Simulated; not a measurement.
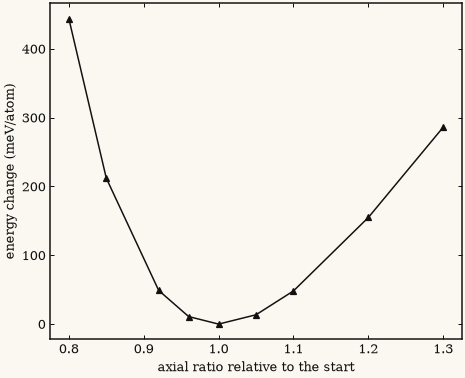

The plot gives the computed energy change against relative axial ratio for SnO₂, space group I4_1/amd (No. 141).

The given structure:
```yaml
crystal:
  lattice:
    - [-1.98611, 1.98611, 5.09017]
    - [1.98611, -1.98611, 5.09017]
    - [1.98611, 1.98611, -5.09017]
  atoms:
    - { symbol: Sn, position: [0.75000, 0.25000, 0.50000] }
    - { symbol: Sn, position: [0.00000, 0.00000, 0.00000] }
    - { symbol: O, position: [0.79700, 0.79700, 0.00000] }
    - { symbol: O, position: [0.95300, 0.45300, 0.50000] }
    - { symbol: O, position: [0.20300, 0.20300, 0.00000] }
    - { symbol: O, position: [0.54700, 0.04700, 0.50000] }
```

Method: deformation of a crystal at fixed volume, lengths along the axis scaled against those across it, fractional coordinates fixed, by plane-wave density functional theory with PAW datasets, free energies less that of the undisturbed cell; scalar-relativistic. Level: LDA, no spin polarisation.

- wave cutoff: 420 eV
- k mesh: 10×10×10
- occupations: Gaussian
- smearing width: 0.05 eV
- k shift: (0, 0, 0) (mesh steps)
- start: relaxed
- path: tetragonal
- axis direction: (0, 0, 1) (Cartesian unit vector)

Q: Where does the curve of the energy change have its lowest point?

A: The lowest computed point is at relative axial ratio 1.00 (0 meV/atom).

Keep in mind: the atomic fractions, and in a volume scan the shape, are frozen while scaling, which makes layered, chain and framework solids too stiff.

Timing: 9 of the runs behind this (LDA single point; inputs of 6 atoms) took 9.1 to 14 s of wall time each (median 10 s), on one thread of virtual AMD Turin (Zen 5). Launch command: `dft run input.yaml --threads 1 --pin off --max-ram 2560MiB --backend cpu --events-out ev --progress --plain --runs-dir out`. The hosts were shared, and the program was a development build.
